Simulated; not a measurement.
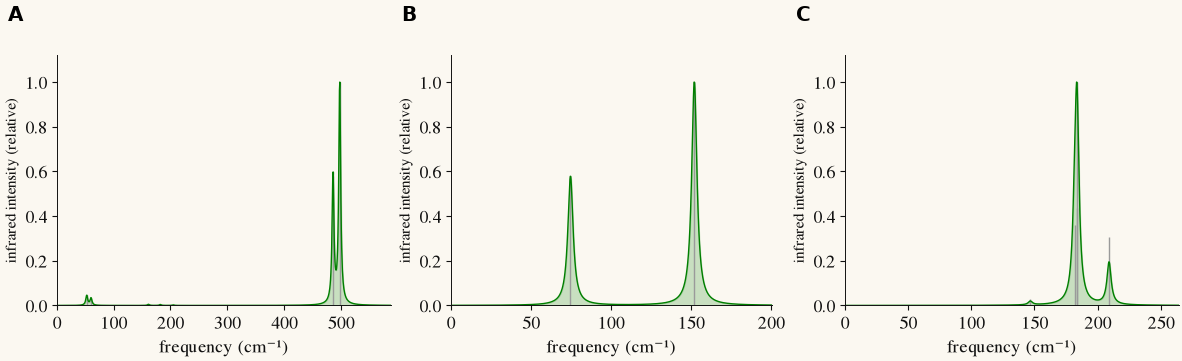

Each panel shows the infrared spectrum of the zone-centre phonons for one of these solids: CsBrF₆, R-3 (No. 148), 18.6 Å³/atom; ZnCdSe₂, P3m1 (No. 156), 25.2 Å³/atom; ZnS, P6_3/mmc (No. 194), 16.0 Å³/atom.

How it was computed, with an electronic-structure code: perturbation theory at the zone centre of a relaxed insulator, optical modes (intensities summed over a level), dielectric tensors and Born charges, a negative frequency is imaginary, spin-unpolarised plane waves. Level: PBEsol.

Q: Which panel belongs to which solid?

A: A is CsBrF₆ (strongest line at 497.9, highest clear line at 497.9 cm⁻¹); B is ZnS (strongest line at 152.0, highest clear line at 152.0 cm⁻¹); C is ZnCdSe₂ (strongest line at 183.6, highest clear line at 208.9 cm⁻¹).

For ZnCdSe₂, limits of the calculation: response not fully shown to be converged on the k mesh.

For ZnS, limits of the calculation: response not fully shown to be converged on the k mesh.

Time and hardware: 3 timed runs behind this (PBEsol phonon) needed 84 s to 4.7 min of wall time each, on 2 to 4 threads of various Arm Neoverse and Intel Xeon processors. The hosts were shared, and the program was a development build.
